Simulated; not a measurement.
**What a change does: single-point calculation on WN$_{2}$**

System: WN$_{2}$ (R-3m, 3 atoms in the cell).
Method of run 1: DFT PBE, scalar-relativistic, plane waves, PAW, no spin polarisation.

The structure derives from an entry of the Crystallography Open Database. Text and figures count atoms from 1; the logs count them from 0 in places.

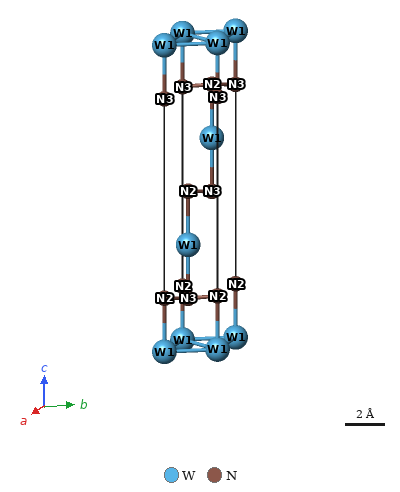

**Figure 1.** The structure as given in the input (ball-and-stick view of the cell 3 times as large as that of the calculation, set on its symmetry axes, seen slightly off an axis; atoms are numbered from 1 in the order of the input).

**The input, run 1**
```yaml
crystal:
  lattice:
    - [1.400507733, 0.8085835167, 5.4623513307]
    - [-1.400507733, 0.8085835167, 5.4623513307]
    - [0.0, -1.6171670333, 5.4623513307]
  atoms:
    - { symbol: W, position: [0.0, 0.0, 0.0] }
    - { symbol: "N", position: [0.1747596144, 0.1747596144, 0.1747596144] }
    - { symbol: "N", position: [0.8252403856, 0.8252403856, 0.8252403856] }
basis:
  ecutwfc: 420
kpoints:
  mp_grid: { grid: [18, 18, 18] }
hamiltonian:
  xc: pbe
scf:
  occupations: { method: gaussian, width: 0.1 }
output:
  forces: true
  stress: true
  eigenvalues: true
```

Hardware: 1 thread of an Arm (aarch64) CPU, shared host.

**Output, shortened to warnings, some set-up lines, iterations and results (run 1)**
```
Basis set: ecut = 420 eV, 739 PW (Γ), FFT grids on a1−a3, a2−a3, a3, exchange–correlation on 40×40×80 points (8 copies of the dense FFT grid, shifted against one another)
Symmetry: 12 space group operations
k-points: 580 of 5832
Initial density: superposition of atomic densities (neutral atoms: chi_scale 0, normalization atom), corrected by the library's trained network
[...]
SCF iter   1: F=—  HF=-11144.594388 eV  |F-HF|=—  |Δ(HF+E_count)|=         —  Δρ=1.94e-2  dr2=2.56e-1  ethr=1.77e-3  ⟨swp⟩=5.0  Hψ=40425  notcnv=0
SCF iter   2: F=—  HF=-11144.582485 eV  |F-HF|=—  |Δ(HF+E_count)|=   1.19e-2  Δρ=1.27e-2  dr2=1.56e-1  ethr=1.07e-3  ⟨swp⟩=1.0  Hψ=13920  notcnv=0
SCF iter   3: F=—  HF=-11144.566693 eV  |F-HF|=—  |Δ(HF+E_count)|=   1.58e-2  Δρ=2.20e-3  dr2=7.52e-4  ethr=6.51e-4  ⟨swp⟩=1.3  Hψ=10603  notcnv=0
SCF iter   4: F=—  HF=-11144.566674 eV  |F-HF|=—  |Δ(HF+E_count)|=   1.88e-5  Δρ=5.36e-4  dr2=1.05e-4  ethr=3.13e-6  ⟨swp⟩=2.6  Hψ=17254  notcnv=0
SCF iter   5: F=—  HF=-11144.566670 eV  |F-HF|=—  |Δ(HF+E_count)|=   4.37e-6  Δρ=9.41e-5  dr2=2.47e-6  ethr=4.38e-7  ⟨swp⟩=2.3  Hψ=15618  notcnv=0
SCF iter   6: F=—  HF=-11144.566700 eV  |F-HF|=—  |Δ(HF+E_count)|=   2.99e-5  Δρ=1.87e-5  dr2=8.28e-8  ethr=4.17e-10  ⟨swp⟩=3.6  Hψ=41549  notcnv=0
SCF iter   7: F=-11144.566700 eV  HF=-11144.566700 eV  |F-HF|=6.88e-10  |Δ(HF+E_count)|=   4.58e-8  Δρ=2.70e-6  dr2=1.15e-9  ethr=3.45e-10  ⟨swp⟩=2.3  Hψ=32596  notcnv=0
SCF 1 converged in 7 iterations: F = -11144.566700 eV  dr2 = 1.15e-9
SCF converged after 7 iterations
Free energy (F): -11144.566700 eV
Harris-Foulkes:  -11144.566700 eV  (|F-HF|=6.88e-10)
Internal energy: -11144.558490 eV  (E = F + TS)
E sigma→0 (E₀):  -11144.562595 eV
Entropy (-TS):   -0.008210 eV (-2.737 meV/atom)
Fermi energy:    12.925210 eV
--- Per-component energies (eV) ---
  E_band       = -177.090307
  E_kinetic    = 691.875098
  E_local      = -1214.503454  (includes V_loc(G=0)·N_el)
  E_nonlocal   = 96.439247
  E_hartree    = 395.910921
  E_xc         = -381.037652
  E_vxc        = -383.481526  (∫ρ·V_xc dr)
  E_paw        = -8813.521194  (= ΣΔE_a)
  E_vpaw       = -159.240999  (= ΣTr[D̂ρ^β])
  E_aug_tail   = 0.000100  (compensation charges beyond the density's cutoff)
  E_ewald      = -1919.721555
  E_smearing   = -0.008210  (= −TS)
  E_closure    = -0.000000  (closes the sum)
  Σ components = -11144.566700   (vs F -11144.566700, Δ=0.00e0)
--- Forces (eV/Å), atoms counted from 1 ---
  atom   1  W      0.00000000     0.00000000    -0.00000000
  atom   2  N      0.00000000     0.00000000     0.38663121
  atom   3  N      0.00000000    -0.00000000    -0.38663121
  max |Σ_I F_I| component: 6.57e-32 eV/Å
--- Stress (GPa, compression-positive) ---
       -6.850677      -0.000000       0.000000
       -0.000000      -6.850677      -0.000000
        0.000000      -0.000000     -11.309585
  P = ⅓ Tr σ = -8.3370 GPa (-83.370 kbar)
```

For run 2 the input was changed thus:
```diff
-    - [1.400507733, 0.8085835167, 5.4623513307]
-    - [-1.400507733, 0.8085835167, 5.4623513307]
-    - [0.0, -1.6171670333, 5.4623513307]
+    - [1.4449992602, 0.8342707119, 5.46667]
+    - [-1.4449992602, 0.8342707119, 5.46667]
+    - [0.0, -1.6685414237, 5.46667]
-    - { symbol: "N", position: [0.1747596144, 0.1747596144, 0.1747596144] }
-    - { symbol: "N", position: [0.8252403856, 0.8252403856, 0.8252403856] }
+    - { symbol: "N", position: [0.177, 0.177, 0.177] }
+    - { symbol: "N", position: [0.823, 0.823, 0.823] }
-  mp_grid: { grid: [18, 18, 18] }
+  mp_grid: { grid: [9, 9, 9] }
```

How does run 2 compare with run 1?

With the same functional and potentials, run 2 lies 66.1 meV per atom higher (other lines of the input change too). The pressure goes from −8.34 to −18.90 GPa. The volume per atom goes from 12.37 to 13.18 Å³. The number of SCF iterations is the same. The irreducible k-points go from 580 to 85. The plane waves at Γ go from 739 to 781.

**Output, shortened to warnings, some set-up lines, iterations and results (run 2)**
```
Basis set: ecut = 420 eV, 781 PW (Γ), FFT grids on a1−a3, a2−a3, a3, exchange–correlation on 40×40×80 points (8 copies of the dense FFT grid, shifted against one another)
Symmetry: 12 space group operations
k-points: 85 of 729
Initial density: superposition of atomic densities (neutral atoms: chi_scale 0, normalization atom), corrected by the library's trained network
[...]
SCF iter   1: F=—  HF=-11144.389270 eV  |F-HF|=—  |Δ(HF+E_count)|=         —  Δρ=1.57e-2  dr2=2.15e-1  ethr=1.77e-3  ⟨swp⟩=5.1  Hψ=5875  notcnv=0
SCF iter   2: F=—  HF=-11144.382663 eV  |F-HF|=—  |Δ(HF+E_count)|=   6.61e-3  Δρ=1.13e-2  dr2=1.57e-1  ethr=8.96e-4  ⟨swp⟩=1.0  Hψ=2040  notcnv=0
SCF iter   3: F=—  HF=-11144.368423 eV  |F-HF|=—  |Δ(HF+E_count)|=   1.42e-2  Δρ=3.32e-3  dr2=3.37e-3  ethr=6.56e-4  ⟨swp⟩=1.1  Hψ=1410  notcnv=0
SCF iter   4: F=—  HF=-11144.368340 eV  |F-HF|=—  |Δ(HF+E_count)|=   8.22e-5  Δρ=7.38e-4  dr2=3.17e-4  ethr=1.40e-5  ⟨swp⟩=1.0  Hψ=1893  notcnv=0
SCF iter   5: F=—  HF=-11144.368342 eV  |F-HF|=—  |Δ(HF+E_count)|=   1.91e-6  Δρ=2.23e-4  dr2=1.43e-5  ethr=1.32e-6  ⟨swp⟩=1.0  Hψ=1362  notcnv=0
SCF iter   6: F=—  HF=-11144.368348 eV  |F-HF|=—  |Δ(HF+E_count)|=   5.32e-6  Δρ=5.48e-5  dr2=5.25e-7  ethr=5.97e-8  ⟨swp⟩=2.2  Hψ=2286  notcnv=0
SCF iter   7: F=-11144.368348 eV  HF=-11144.368348 eV  |F-HF|=2.84e-9  |Δ(HF+E_count)|=   1.40e-7  Δρ=8.43e-6  dr2=1.33e-8  ethr=4.17e-10  ⟨swp⟩=5.2  Hψ=5667  notcnv=0
SCF 1 converged in 7 iterations: F = -11144.368348 eV  dr2 = 1.33e-8
SCF converged after 7 iterations
Free energy (F): -11144.368348 eV
Harris-Foulkes:  -11144.368348 eV  (|F-HF|=2.84e-9)
Internal energy: -11144.356854 eV  (E = F + TS)
E sigma→0 (E₀):  -11144.362601 eV
Entropy (-TS):   -0.011494 eV (-3.831 meV/atom)
Fermi energy:    11.771303 eV
--- Per-component energies (eV) ---
  E_band       = -199.520522
  E_kinetic    = 685.402112
  E_local      = -1247.215729  (includes V_loc(G=0)·N_el)
  E_nonlocal   = 96.223823
  E_hartree    = 402.766962
  E_xc         = -379.095154
  E_vxc        = -380.856985  (∫ρ·V_xc dr)
  E_paw        = -8812.954518  (= ΣΔE_a)
  E_vpaw       = -158.609255  (= ΣTr[D̂ρ^β])
  E_aug_tail   = 0.000090  (compensation charges beyond the density's cutoff)
  E_ewald      = -1889.484441
  E_smearing   = -0.011494  (= −TS)
  E_closure    = 0.000000  (closes the sum)
  Σ components = -11144.368348   (vs F -11144.368348, Δ=0.00e0)
--- Forces (eV/Å), atoms counted from 1 ---
  atom   1  W      0.00000000    -0.00000000     0.00000000
  atom   2  N      0.00000000     0.00000000     0.38233331
  atom   3  N      0.00000000    -0.00000000    -0.38233331
  max |Σ_I F_I| component: 0.00e0 eV/Å
--- Stress (GPa, compression-positive) ---
      -19.681691       0.000000       0.000000
        0.000000     -19.681691       0.000000
       -0.000000       0.000000     -17.342211
  P = ⅓ Tr σ = -18.9019 GPa (-189.019 kbar)
```

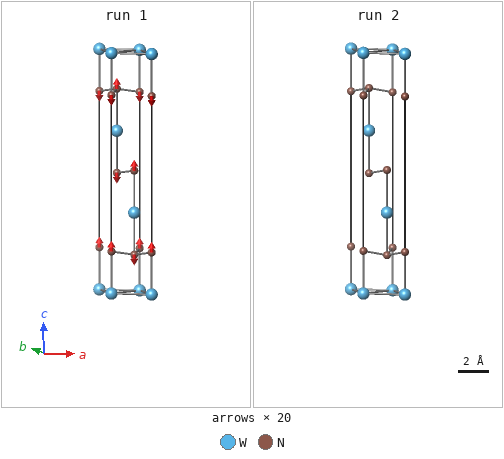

**Figure 2.** The two input geometries at one scale (ball-and-stick view of the cell 3 times as large as that of the calculation, set on its symmetry axes, seen slightly off an axis). The red arrows on the first give the shifts of the atoms relative to the cell, with their mean removed, magnified 20 times. The largest moves relative to the cell, 0.037 Å, are those of N atoms. W stays in place. (The mean shift of all atoms is removed.) Cell: a = b 2.801 → 2.890 Å (+3.2 %), c 16.387 → 16.400 Å (+0.1 %). Volume +6.5 %. Among the contacts that change: W–W 2.801 → 2.890 Å, N–N 1.639 → 1.703 Å, N–W 2.864 → 2.903 Å.

**The two runs side by side**

| quantity | run 1 | run 2 |
| --- | --- | --- |
| outcome | converged | converged |
| free energy per atom (eV) | −3714.8556 | −3714.7894 |
| energy per atom, smearing taken to zero (eV) | −3714.8542 | −3714.7875 |
| gap on the mesh (eV) | 0.00 | 0.00 |
| pressure (GPa) | −8.34 | −18.90 |
| volume per atom (Å³) | 12.37 | 13.18 |
| largest force (eV/Å) | 0.387 | 0.382 |
| SCF iterations | 7 | 7 |
| irreducible k-points | 580 | 85 |
| plane waves at Γ | 739 | 781 |
| wall time (shared host) | 19 s | 2.8 s |

For both runs: Spin–orbit coupling is left out, which matters for W. For run 1: The cell is under a tension of 8.3 GPa at this level, so it is not at its volume of zero pressure. For run 2: The cell is under a tension of 18.9 GPa at this level, so it is not at its volume of zero pressure.
